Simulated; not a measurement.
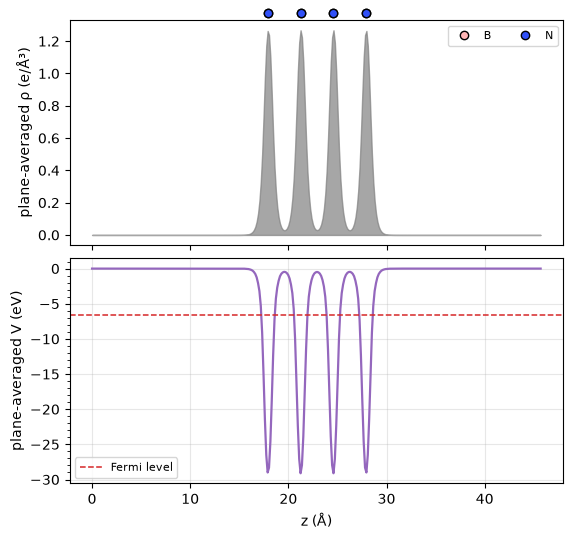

The picture shows: BN (slab). Plane average of the electrostatic potential (local pseudopotential plus Hartree) felt by an electron and of the valence charge density (pseudo) across the slab. Circles mark the heights of the atoms.

Theory: DFT HSE06, scalar-relativistic, plane waves, PAW.

Q: How far above the Fermi level of the calculation is the vacuum level?

A: 6.6 eV. The slab has a gap, so where the Fermi level lies in it, or at its edge, is a convention, and this isn't a work function in the metallic sense.

Q: How thick is the slab, and how wide the vacuum?

A: The outermost nuclei are 10.0 Å apart, in 4 atomic planes; the rest of the cell's height, 35.9 Å, is vacuum.

Run time: the run behind this (8 atoms in its input) took 16 min on 2 threads of AMD EPYC (Zen 3), with a peak memory of 4.1 GiB. The host was shared with other jobs. The program was a development build.
